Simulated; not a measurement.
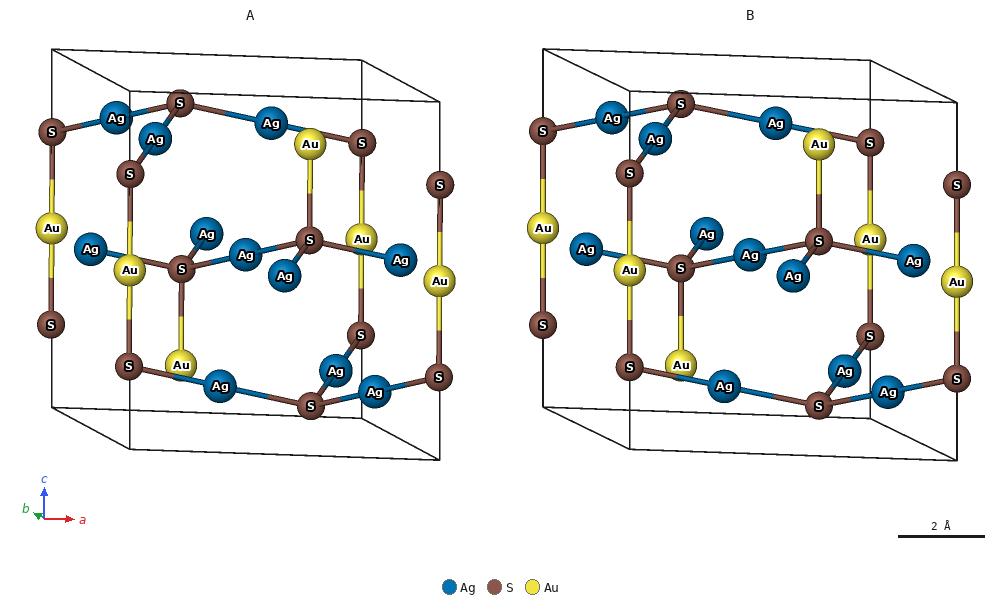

Two geometries of a crystal of Ag₃AuS₂ (built on the database structure type) at its r2SCAN-relaxed geometry: one is the relaxed structure, the other was perturbed away from it. The picture is a ball-and-stick view of the conventional cell (3 times the calculation's cell), seen slightly off an axis. Lengths and directions refer to the drawn axes.

The calculation used an electronic-structure code, DFT, r2SCAN, plane waves, PAW. Settings: plane-wave cutoff 500 eV; k-point mesh 6 × 6 × 6; occupations fixed; no spin polarisation.

Which one is perturbed?

Structure A is the perturbed one. The cell is strained by −5.3 % along a and none across it (volume −5.3 %). The atoms were relaxed with r2SCAN under that strain, and this is a single point on that geometry. The energy rises by 15.0 meV per atom. Pressure: 0.0 GPa before, 3.5 GPa after. The principal stresses (compression positive) are 4.2 GPa along [1 2 0], 3.6 GPa along a, 2.6 GPa along c. The forces stay under 0.01 eV/Å. Some distances before and after: Ag–S 2.347 → 2.294 Å, Au–S 2.282 → 2.259 Å. The space group (tolerance 0.01 Å) goes from R-3m (No. 166) to C2/m (No. 12).

Of two timed runs behind this (r2SCAN single point; inputs of 6 atoms), the shorter took 11 s of wall time and the longer 21 s, on 4 threads of Arm Neoverse V1. Launch command: `dft run input.yaml --threads 4 --pin off --max-ram 4608MiB --backend cpu --events-out ev --progress --plain --runs-dir out`. The hosts were shared with other jobs. The program was a development build.
